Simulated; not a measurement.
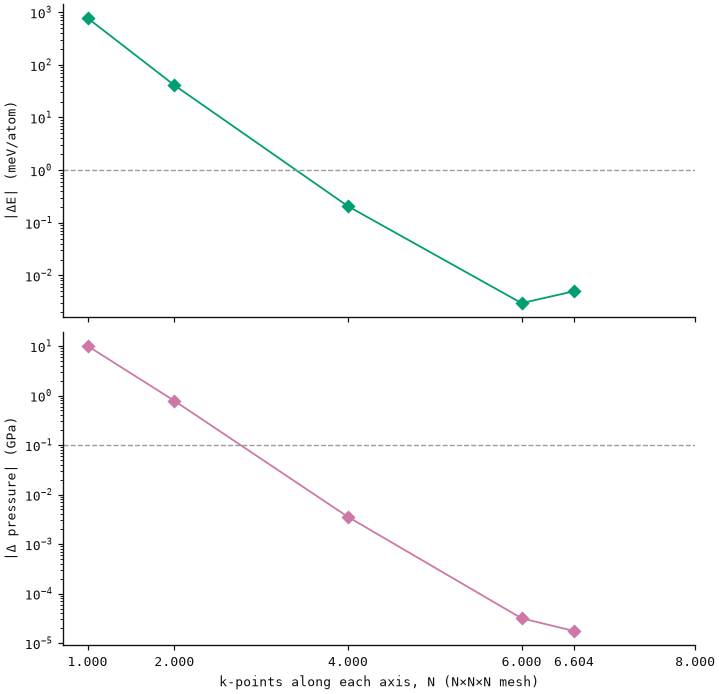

One cell, run at 6 values of the k-point mesh.
SrC$_{2}$ (P1, 3 atoms in the cell); DFT PBE, scalar-relativistic, plane waves, PAW; cutoff 420 eV, Gaussian smearing of 0.02 eV.
ΔE is the free energy less its value at the densest setting, 8×8×8.
Dashed lines or grey bands mark the tolerance: 1 meV/atom and 0.1 GPa.
The atoms sit off their equilibrium sites.

> From which setting is the free energy converged to 1 meV/atom?

The free energy is within 1 meV/atom of the densest setting's value from 4×4×4 on. It is off by 780 meV/atom at 1×1×1 and 41 meV/atom at 2×2×2 (always above it). The system has a gap, so the error falls steeply with the mesh.

> How does the pressure behave (tolerance 0.1 GPa)?

The pressure is within 0.1 GPa of the densest setting's value from 4×4×4 on. It is off by 10 GPa at 1×1×1 and 0.78 GPa at 2×2×2 (always above it).

Time and hardware: 6 timed runs behind this (PBE single point; inputs of 3 atoms) took 0.44 to 8.7 s of wall time each (median 2.7 s), on 2 threads (processor not recorded). The program was a development build.
